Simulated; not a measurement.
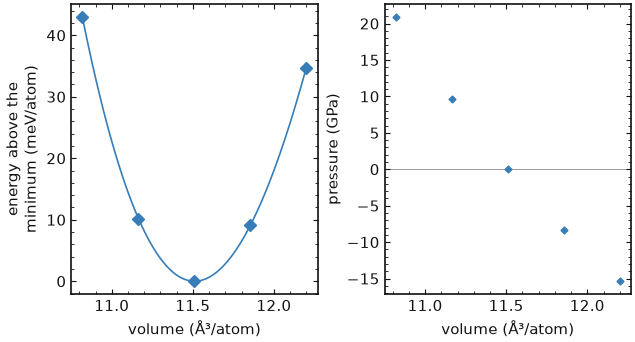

Method: third-order Birch-Murnaghan fit to density functional energies at scaled volumes of the given relaxed cell, shape and atoms relaxed at each volume (as far as symmetry leaves them free); energies count from the fitted minimum; plane waves with PAW datasets, Γ-centred k mesh. Level: r2SCAN, no spin polarisation.

| setting | value |
| --- | --- |
| wave cutoff | 500 eV |
| k mesh | 9×9×12 |
| occupations | Gaussian |
| smearing width | 0.1 eV |

Cell as given: a = 5.240 Å, b = 5.240 Å, c = 2.904 Å, α = 90.00°, β = 90.00°, γ = 120.00°; 6 atoms.

Caption: Energy above the minimum and pressure against volume for TaN, space group P6/mmm (No. 191).

A third-order Birch–Murnaghan fit gives V0 = 11.51 Å³/atom, B0 = 298 GPa and B′ = 4.1. The energy above the minimum is 43.0 meV/atom at volume 10.819 Å³/atom and 34.7 meV/atom at 12.200 Å³/atom; the lowest computed point is at volume 11.509 Å³/atom (0.0 meV/atom), and no other minimum shows among the points. The pressure falls from 20.92 GPa at volume 10.819 Å³/atom to −15.37 GPa at 12.200 Å³/atom, and changes sign near 11.51 Å³/atom. The solid is metallic at every point.

Input of one of the runs behind the figure:
```
crystal:
  lattice:
    - [5.191, 0.0, 0.0]
    - [-2.5955, 4.495537871, 0.0]
    - [0.0, 0.0, 2.908]
  atoms:
    - { symbol: Ta, position: [0.0, 0.0, 0.0] }
    - { symbol: Ta, position: [0.3333333333, 0.6666666667, 0.5] }
    - { symbol: Ta, position: [0.6666666667, 0.3333333333, 0.5] }
    - { symbol: "N", position: [0.5, 0.0, 0.0] }
    - { symbol: "N", position: [0.5, 0.5, 0.0] }
    - { symbol: "N", position: [0.0, 0.5, 0.0] }
basis:
  ecutwfc: 500
kpoints:
  mp_grid: { grid: [9, 9, 12] }
hamiltonian:
  xc: r2scan
scf:
  occupations: { method: gaussian, width: 0.1 }
output:
  forces: true
  stress: true
  eigenvalues: true
relax:
  adjacent_minimum: "off"
  f_tol: 0.005
  max_steps: 80
  cell: { stress_tol: 0.05 }
```

Run as:
```bash
dft run input.yaml --threads 1 --pin off --max-ram 2560MiB --backend cpu --events-out ev --progress --plain --runs-dir out
```

Wall times with 6 atoms in the input, where recorded: r2SCAN fixed-volume relaxation (4 runs), 1.7 to 1.9 min each; r2SCAN cell relaxation, 2.2 min. They ran on one thread of Arm Neoverse V1. The times give a sense of scale, and aren't a controlled comparison. The hosts were shared, and the program was a development build.
